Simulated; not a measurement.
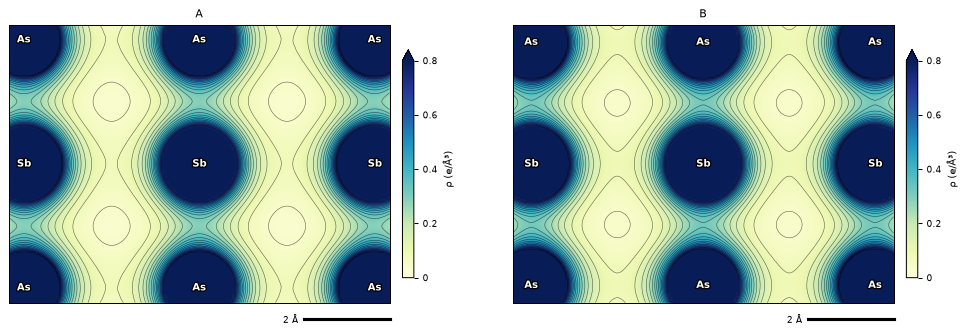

SbAs. The valence pseudo-density of two cells that differ in size, on the (11̄0) plane of each (indices in the axes of the calculation cell), at one length scale and on one colour scale: A has 24.6 Å³ an atom and B 23.2.

Space group Fm-3m.

These are results of an electronic-structure code, DFT PBEsol, scalar-relativistic, plane waves, PAW, not measurements.

The larger cell:

```
CELL_PARAMETERS angstrom
2.05785 1.18810 3.36017
-2.05785 1.18810 3.36017
0.00000 -2.37620 3.36017
ATOMIC_POSITIONS crystal
Sb 0.50000 0.50000 0.50000
As 0.00000 0.00000 0.00000
```

The smaller cell: a = 4.034 Å, b = 4.034 Å, c = 4.034 Å, α = 60.00°, β = 60.00°, γ = 60.00°.

What changes from the larger cell to the smaller?

Answer. From the larger cell to the smaller, the shortest Sb–As contact goes from 2.91 to 2.85 Å, and the density at its midpoint from 0.29 to 0.32 e/Å³; the pressure goes from −2.1 to 2.4 GPa.

Time and hardware: of two timed runs behind this (PBEsol fixed-volume relaxation; inputs of 2 atoms), the shorter needed 21 s of wall time and the longer 22 s, on one thread of Arm Neoverse V1. The hosts were shared with other jobs. The program was a development build.
